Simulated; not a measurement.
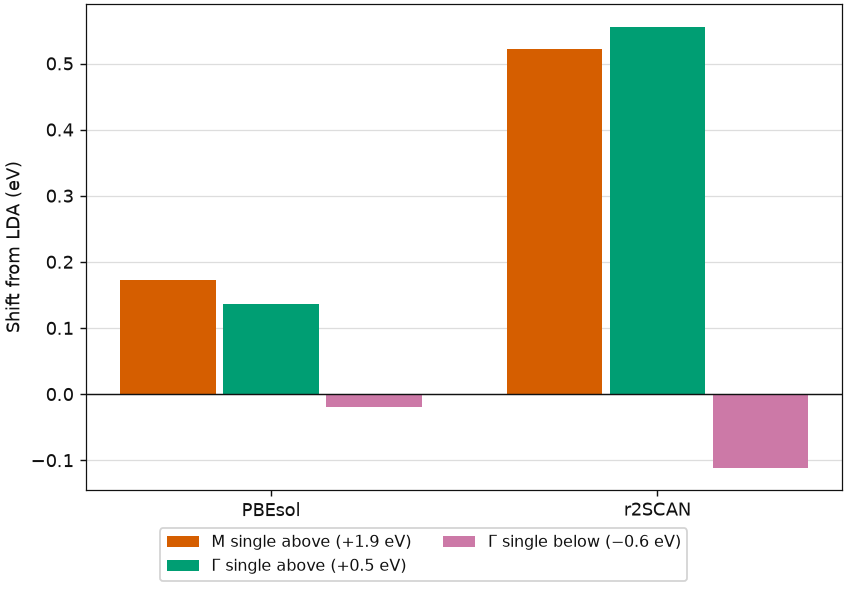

Levels near the Fermi level of Na₃Cl, space group P4/mmm, 4 atoms in the cell (a = 3.486 Å, c = 9.487 Å (tetragonal axes)), a metal, by three methods on one cell, as shifts from LDA. Each level is counted from the Fermi level of its run and named by k point, degeneracy (spin aside) and side; the legend gives its LDA energy.

Q: Which method departs most from LDA, and how?

A: r2SCAN: it moves M single above by +0.52 eV, Γ single above by +0.56 eV and Γ single below by −0.11 eV. At these levels the other method stays within 0.17 eV of LDA.

```
method  M single above (eV)  Γ single above (eV)  Γ single below (eV)
   LDA                 1.94                 0.52                −0.64
PBEsol                 2.11                 0.66                −0.66
r2SCAN                 2.46                 1.07                −0.75
```

Settings. LDA: all-electron LAPW, 8×8×3 k mesh, Fermi-Dirac smearing of 0.05 eV. PBEsol: all-electron LAPW, 8×8×3 k mesh, Fermi-Dirac smearing of 0.05 eV. r2SCAN: all-electron LAPW, 8×8×3 k mesh, Fermi-Dirac smearing of 0.05 eV. No run carries moments or holds spin-orbit coupling.

The cell comes from a database of computed structures, and whether it is the stable form of this composition wasn't checked. The Fermi levels are those of this mesh and smearing.

Wall-clock times with 4 atoms in the input: PBEsol single point, 5.5 s on 2 threads of Arm Neoverse V2; LDA band structure, 13 s on 2 threads of Intel Xeon at 2.5 GHz (Skylake/Cascade Lake); r2SCAN band structure, 16 s on 2 threads of Intel Xeon at 2.5 GHz (Skylake/Cascade Lake). The times give a sense of scale, and aren't a controlled comparison. The hosts were shared with other jobs. The program was a development build.
